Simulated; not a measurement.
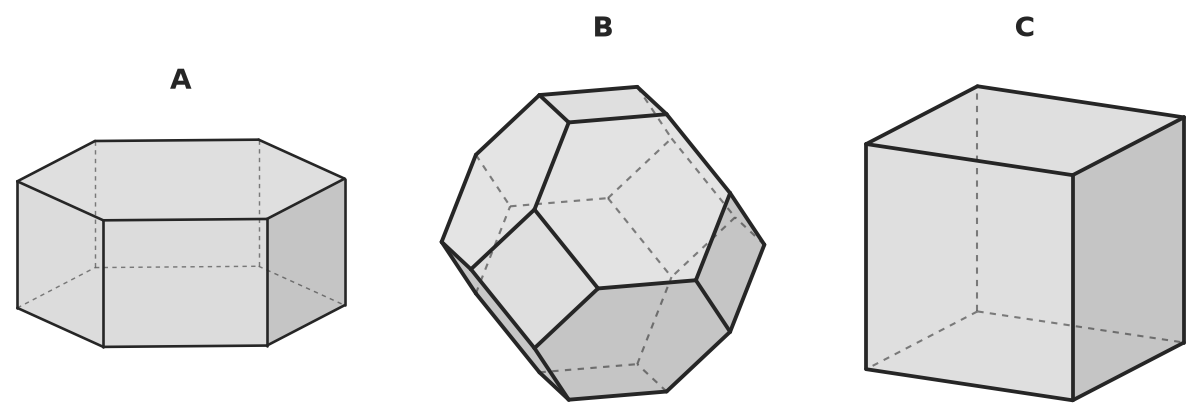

First Brillouin zones computed for the structures below (computed or model cells, partly hypothetical), each scaled to its frame and seen from the same direction (third Cartesian axis up).

Match each zone to its crystal.
1. SiNi3, Pm-3m, No. 221, a = 3.46 Å, b = 3.46 Å, c = 3.46 Å, α = 90.00°, β = 90.00°, γ = 90.00°
2. NbN, P6_3/mmc (No. 194), a = 2.96 Å, b = 2.96 Å, c = 5.51 Å, α = 90.00°, β = 90.00°, γ = 120.00°
3. AlN, F-43m (No. 216), a = 4.40 Å, b = 4.40 Å, c = 4.40 Å, α = 90.00°, β = 90.00°, γ = 90.00°

A is 2 (primitive hexagonal, a hexagonal prism); B is 3 (face-centred cubic, a truncated octahedron); C is 1 (simple cubic, a parallelepiped).

Cost: 3 timed runs behind this took 9.6 to 57 s of wall time each, on one thread of various Arm Neoverse and Intel Xeon processors. Shared hosts; development build.
